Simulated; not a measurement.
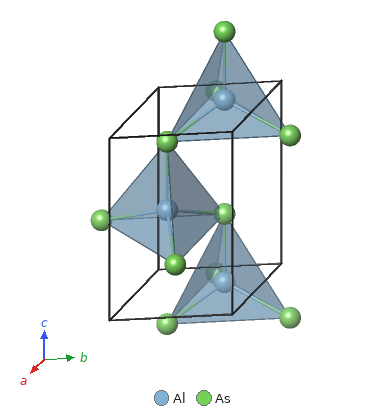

Crystal structure, polyhedral style, seen from a general direction. The parallelepiped is the conventional unit cell. A few atoms beyond the faces are included.

What can be read from this drawing?

Its composition is AlAs. The lattice is primitive hexagonal and the space group P6_3mc (No. 186). The structure type is wurtzite. The cell has 4 atoms, namely 2 Al, 2 As. The polyhedra are AlAs4 tetrahedra; they share corners. Each Al has four As in a tetrahedral arrangement. Each As atom has four Al in a tetrahedral arrangement around it. The bonds build a three-dimensional framework.

Its origin is a structure listed in the Materials Project. It was relaxed with DFT PBEsol, scalar-relativistic, plane waves, PAW under a constraint or pressure on the cell, so some stress remains.

At this level of theory the cell isn't at rest (compressed, at 7 GPa), so its distances can differ from those at equilibrium, the more so the softer the solid.

Cost: the PBEsol cell relaxation behind this (4 atoms in its input) took 54 s on one thread of Arm Neoverse V1, with a peak memory of 0.37 GiB. Command: `dft run input.yaml --threads 1 --pin off --max-ram 3072MiB --backend cpu --events-out ev --progress --plain --runs-dir out`. The host was shared, and the program was a development build.
